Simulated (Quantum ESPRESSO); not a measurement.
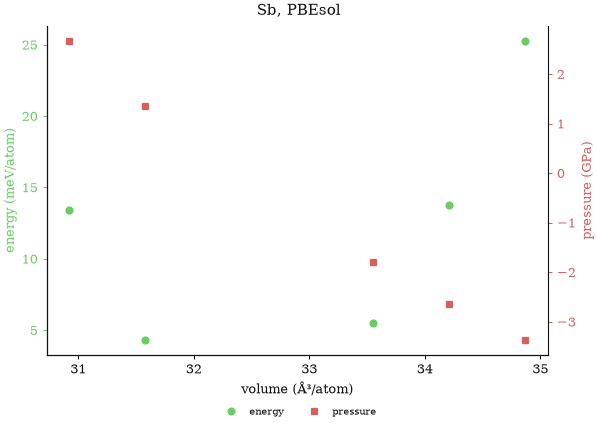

The picture above shows the energy and pressure against volume for Sb, space group I4/mcm (No. 140).

Cell as given: a = 6.049 Å, b = 6.049 Å, c = 6.049 Å, α = 96.44°, β = 96.44°, γ = 140.87°; 4 atoms.

Computed with Quantum ESPRESSO 7.5: plane-wave DFT, no spin polarisation; energies at scaled volumes of the given cell, shape and fractions fixed, counted from the fit's minimum, third-order Birch-Murnaghan fit. Level: PBEsol.

k mesh 7×7×7; occupations Fermi–Dirac; smearing width 0.05 eV; potentials GBRV 1.5 PBEsol; wave cutoff 612.3 eV; density cutoff 4898 eV.

The points at volume 32.24 Å³/atom and 32.90 Å³/atom are left out of the plot. What values does the calculation give there?

```json
{"volume (Å³/atom)": "32.24", "energy (meV/atom)": "0.30", "pressure (GPa)": "0.18"}
{"volume (Å³/atom)": "32.90", "energy (meV/atom)": "0.85", "pressure (GPa)": "-0.87"}
```

Caveats: the atomic fractions, and in a volume scan the shape, are frozen while scaling, which makes layered, chain and framework solids too stiff.

Time and hardware: the PBEsol equation of state behind this (4 atoms in its input) took 12 min of wall time on 2 MPI ranks of Arm Neoverse V1. Launch command: `OMP_NUM_THREADS=1 mpirun -n 2 pw.x -nk 2 -in pw.in > pw.out`. The host was shared with other jobs.
